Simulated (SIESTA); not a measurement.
# In2Au: 7 runs along one coordinate

System: In2Au (3 atoms in the cell).
Method: Kohn-Sham DFT of a periodic cell, LDA, PseudoDojo 0.4 standard, converted to PSML, no spin polarisation (SIESTA 5.4.2).

The 7 runs differ only in the geometry, by an even scaling of the cell at fixed fractional positions. The structure derives from an entry of the Crystallography Open Database.

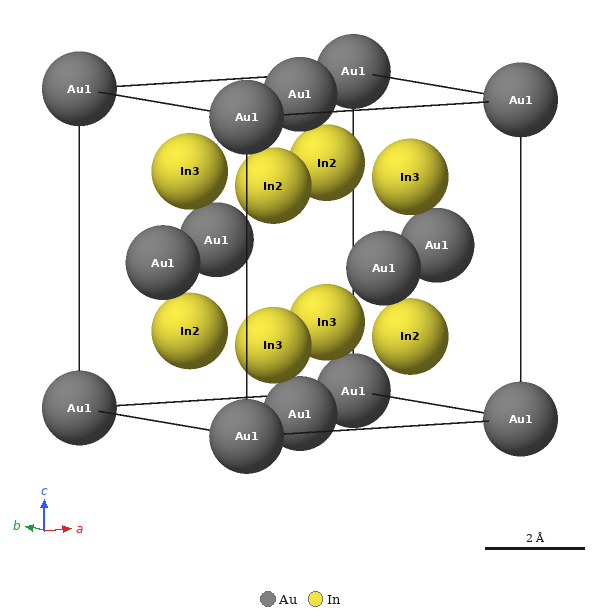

Figure 1. The structure of run 4 (spheres-only view of the cell 4 times as large as that of the calculation, set on its symmetry axes, seen at an oblique angle; atoms are numbered from 1 in the order of the input). An atom can appear more than once, as a periodic image.

**Input of run 4**
```
SystemName                      In2Au
SystemLabel                     In2Au
NumberOfSpecies                 2
NumberOfAtoms                   3
%block ChemicalSpeciesLabel
  1  79 Au
  2  49 In
%endblock ChemicalSpeciesLabel

LatticeConstant                 1.0 Ang
%block LatticeVectors
     0.0000000000     3.2510000000     3.2510000000
     3.2510000000     0.0000000000     3.2510000000
     3.2510000000     3.2510000000     0.0000000000
%endblock LatticeVectors
AtomicCoordinatesFormat         Fractional
%block AtomicCoordinatesAndAtomicSpecies
     0.0000000000     0.0000000000     0.0000000000  1  Au
     0.7500000000     0.7500000000     0.7500000000  2  In
     0.2500000000     0.2500000000     0.2500000000  2  In
%endblock AtomicCoordinatesAndAtomicSpecies

%block kgrid.MonkhorstPack
    7   0   0  0.0
    0   7   0  0.0
    0   0   7  0.0
%endblock kgrid.MonkhorstPack
XC.Functional                   LDA
XC.Authors                      PW92
PAO.BasisSize                   DZP
PAO.EnergyShift                 0.003 Ry
Mesh.Cutoff                     800 Ry
OccupationFunction              FD
ElectronicTemperature           0.05 eV
MaxSCFIterations                120
SCF.MustConverge                false
SCF.Mixer.Method                Pulay
SCF.Mixer.Weight                0.25
SCF.Mixer.History               8
SCF.DM.Tolerance                5.0e-05
SCF.H.Tolerance                 1.0e-03 eV
WriteForces                     true
Charge.Mulliken                 end
%block PAO.Basis
  Au 5
  n=5 0 2
    2.662 0.000
  n=6 0 2
    6.913 0.000
  n=5 1 2
    3.170 0.000
  n=6 1 1
    6.913
  n=5 2 2
    5.447 0.000
  In 4
  n=5 0 2
    6.941 0.000
  n=5 1 2
    9.500 0.000
  n=4 2 2
    4.114 0.000
  n=5 2 1
    9.500
%endblock PAO.Basis
```

Command:
```bash
siesta In2Au.fdf > In2Au.out 2>&1
```

Run 2 differs from it as follows:
```diff
-     0.0000000000     3.2510000000     3.2510000000
-     3.2510000000     0.0000000000     3.2510000000
-     3.2510000000     3.2510000000     0.0000000000
+     0.0000000000     3.2070621815     3.2070621815
+     3.2070621815     0.0000000000     3.2070621815
+     3.2070621815     3.2070621815     0.0000000000
```

**Results, with one run withheld**

| run | volume per atom (Å³) | free energy per atom, from the lowest run given (meV) | pressure (GPa) |
| --- | --- | --- | --- |
| 1 | 21.532 | 19.87 | 5.05 |
| 2 | 21.990 | ? | ? |
| 3 | 22.448 | 2.04 | 1.43 |
| 4 | 22.907 | 0.00 | 0.02 |
| 5 | 23.365 | 1.70 | −1.20 |
| 6 | 23.823 | 6.85 | −2.36 |
| 7 | 24.281 | 15.20 | −3.44 |

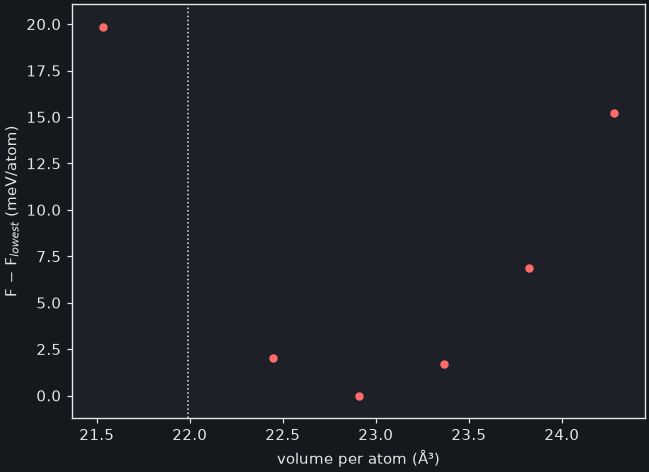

Figure 2. Free energy per atom of the runs given; the dotted line marks run 2.

What should run 2 give?

A cubic polynomial in V^(−2/3) (the Birch–Murnaghan form), fitted to the 6 runs given, misses them by at most 0.05 meV per atom. With x = V^(−2/3) − 0.12354 Å⁻², it reads F = 0.053393 − 551.68 x + 7.0435e+05 x² + 1.858e+06 x³ (meV per atom). At run 2 it gives 8.55 meV per atom, and the run itself gives 8.37. The slope of the fit gives a pressure −dF/dV of 3.08 GPa there, and the run prints 3.03 GPa. The fit has its minimum at 22.921 Å³ per atom, where V d²F/dV² gives 67.4 GPa: the bulk modulus at this level, since symmetry fixes the shape and the positions.

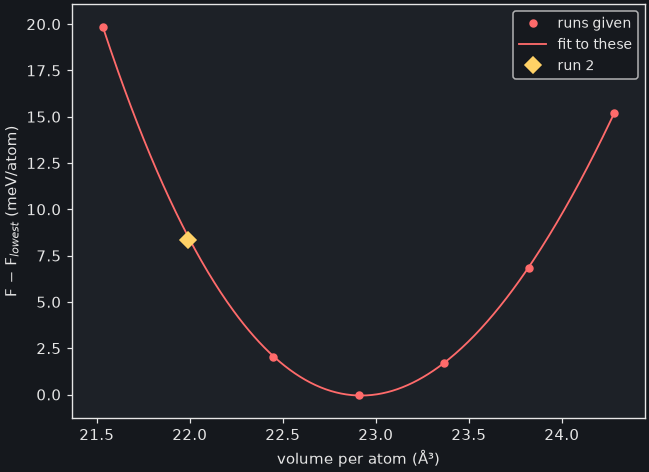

Figure 3. The fit and the withheld run.

**Some lines of the output (run 2)**
```
[...]
outcell: Cell volume (Ang**3)        :     65.9709
stepf: Fermi-Dirac step function
siesta: Etot    =     -7611.314775
siesta: FreeEng =     -7611.326267
        iscf     Eharris(eV)        E_KS(eV)     FreeEng(eV)     dDmax    Ef(eV) dHmax(eV)
siesta: E_KS(eV) =            -7620.3519
siesta: E_KS - E_eggbox =     -7620.3519
siesta: Etot    =     -7620.351857
siesta: FreeEng =     -7620.363632
siesta:         Fermi =      -4.020861
siesta: Cell volume =         65.970859 Ang**3
    Orbital volume contribution        =           4.730194 eV
```

Notes: Points of doubt noted for this run: mulliken charges of long orbitals. Spin–orbit coupling is left out, which matters for Au. With a small basis of atomic orbitals these values can differ much from converged plane-wave results.

Time and hardware: 7 timed runs behind this (LDA single point; inputs of 3 atoms) took 97 s to 2.2 min of wall time each (median 1.7 min), on one thread of AMD EPYC 9R45 (Zen 5). The hosts were shared with other jobs.
